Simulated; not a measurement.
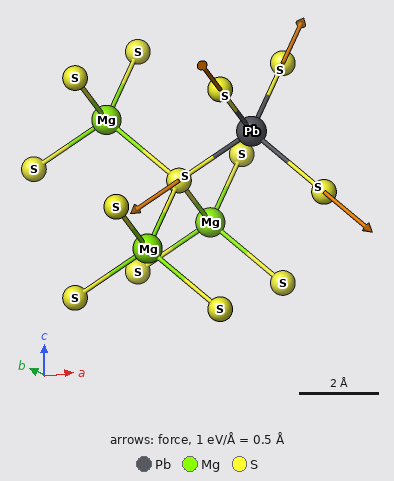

Starting geometry of a defect cell of composition Mg15PbS16 with the computed forces as orange arrows. A ball-and-stick model of the atoms within 4.2 Å of the atom that moves most (axes of the conventional cell (2 times the calculation's cell) (origin shifted)), seen slightly off an axis. Lengths and directions refer to the drawn axes.

Case: Pb on a Mg site (a), charge +0, atoms relaxed at the host's cell.

Method: DFT PBE, scalar-relativistic, plane waves, PAW. Settings: plane-wave cutoff 420 eV; k-point mesh 2 × 2 × 2; occupations gaussian; smearing width 0.01 eV; mesh shifted by (0.5, 0.5, 0.5); no spin polarisation; atoms relaxed in a fixed cell; force threshold 0.025 eV/Å; at most 45 steps.

### What follows when this structure is relaxed?

It isn't relaxed: the largest force vector, on S atoms, is 3.33 eV/Å. The atoms end up moving mostly along the starting forces (cosine between the two patterns 0.93). The largest moves, 0.33 Å, are those of S atoms. By element the largest moves are S 0.33 Å, Mg 0.07 Å. Pb stays in place. The lattice vectors keep their values. Near-neighbour distances that change, for instance: Pb–S 2.467 → 2.796 Å, Mg–S 2.467 → 2.432 Å, Mg–S 2.467 → 2.461 Å. Among the angles between lasting bonds that change: S–Mg–S 109.5° → 102.5°, Pb–S–Mg 109.5° → 103.2°, Mg–S–Mg 109.5° → 114.9°. After 3 geometry steps the energy has fallen by 1.944 eV per cell of the calculation. The largest force component goes from 1.9 to 0.0092 eV/Å.

Timing: the PBE relaxation behind this (32 atoms in its input) took 45 s of wall time on 4 threads of Arm Neoverse V1, with a peak memory of 1.5 GiB. The command was `dft run input.yaml --threads 4 --pin off --max-ram 6144MiB --backend cpu --events-out ev --progress --plain --runs-dir out`. The machine was shared with other jobs. The program was a development build.
